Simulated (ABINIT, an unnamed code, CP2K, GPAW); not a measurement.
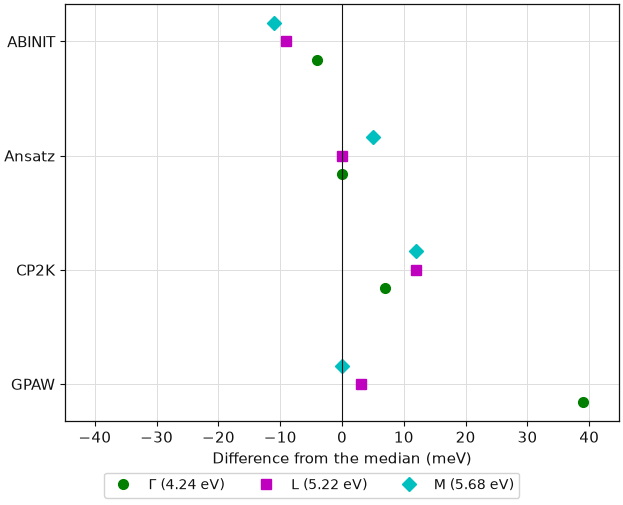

Lowest conduction level at each named k point, counted from the valence-band top at Γ, for wurtzite AlN, space group P6_3mc, 4 atoms in the cell; a = 3.113 Å, c = 4.981 Å (hexagonal axes). Four programs ran LDA (no spin polarisation, no spin-orbit coupling) on the same cell and 10×10×6 k mesh. The plot shows each result less the median of the plane-wave runs, which the legend gives. The cell is at −5 GPa in the unnamed code.

### What spread should one expect between these programs?

The plane-wave programs (unnamed code, GPAW and ABINIT) agree within 44 meV at these points.

| program | kind | valence electrons | Γ (eV) | L (eV) | M (eV) |
| --- | --- | --- | --- | --- | --- |
| GPAW | plane waves | 16 | 4.278 | 5.223 | 5.681 |
| CP2K | local basis | 16 | 4.246 | 5.232 | 5.693 |
| unnamed code | plane waves | 16 | 4.239 | 5.220 | 5.686 |
| ABINIT | plane waves | 16 | 4.235 | 5.211 | 5.670 |

Settings. the program's PAW data sets (release 1.2.1) made for this functional, 800 eV cutoff, Fermi-Dirac smearing of 0.05 eV (GPAW). GTH_POTENTIALS Al GTH-PADE-q3, N GTH-PADE-q5; TZVP-MOLOPT-PBE-GTH basis, Fermi-Dirac smearing of 0.05 eV (CP2K 2026.2). Unnamed-code PAW, 420 eV cutoff, Fermi-Dirac smearing of 0.05 eV (unnamed code). JTH PAW LDA v2.0, 680 eV cutoff, Fermi-Dirac smearing of 0.05 eV (ABINIT).

LDA, GGA and most meta-GGA functionals understate gaps. The unnamed code: the PAW data sets were made with another functional. CP2K: the basis of atomic orbitals isn't converged, which shifts gaps and empty levels.

Wall times with 4 atoms in the input: LDA band structure in the unnamed code, 7.9 s on 2 threads. The times give a sense of scale. The hosts were shared, so the times are rough. The unnamed code was a development build.
